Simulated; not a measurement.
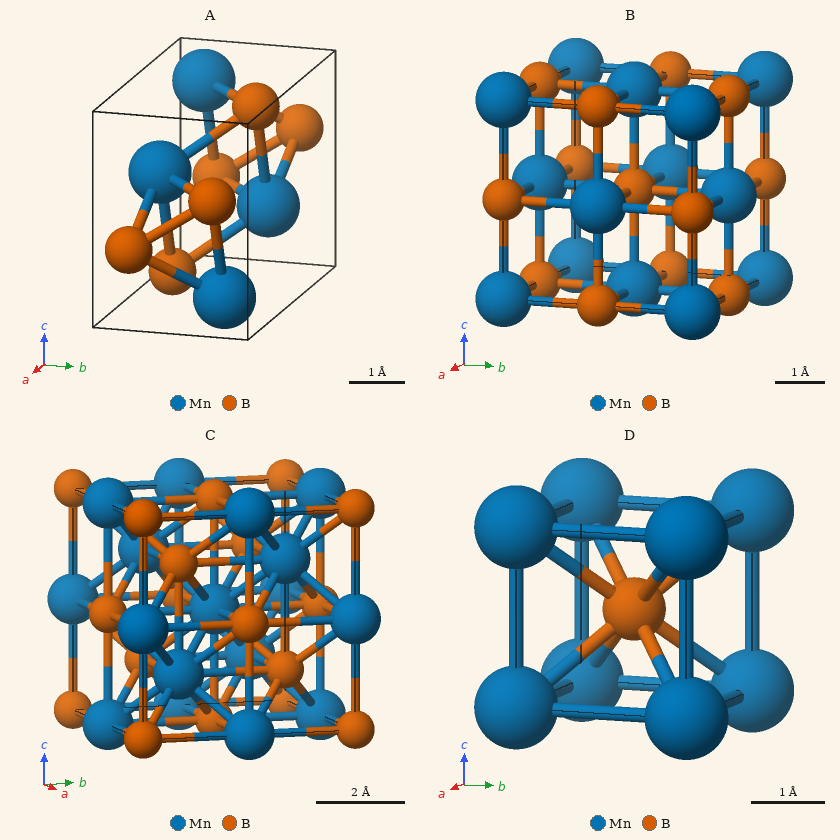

Four structures of MnB, each relaxed to rest (conventional cells in solid outline, small ones repeated, each panel with its own scale). Method: DFT PBE, scalar-relativistic, plane waves, PAW, with collinear spins.

### Name the structure in each panel.

A: 8 atoms a cell on a primitive orthorhombic lattice, Pnma; B: rock salt (NaCl type), Fm-3m; C: 16 atoms a cell on a face-centred cubic lattice, Fd-3m; D: caesium chloride (CsCl, B2) type, Pm-3m.

### Rank them by energy, lowest first.

A, then B (+423 meV/atom), D (+468 meV/atom) and C (+964 meV/atom), energies at zero smearing.

### Collect the results in a table.

| panel | structure | E − E(lowest) (meV/atom) | volume (Å³/atom) | gap (eV) |
| --- | --- | --- | --- | --- |
| A | Pnma | 0 | 8.3 | metal |
| B | Fm-3m | 423 | 9.1 | metal |
| D | Pm-3m | 468 | 8.1 | metal |
| C | Fd-3m | 964 | 8.3 | metal |

Some of these may be structure types tried for this composition rather than known phases, and the most stable form need not be among them. Gaps are taken on the k-mesh or band path of each run.

Time and hardware: 4 timed runs behind this (PBE cell relaxation; inputs of 2 to 8 atoms) needed 53 s to 3.8 min of wall time each, on one thread of AMD EPYC 9R45 (Zen 5) or Intel Xeon Platinum 8488C (Sapphire Rapids). The hosts were shared with other jobs. The program was a development build.
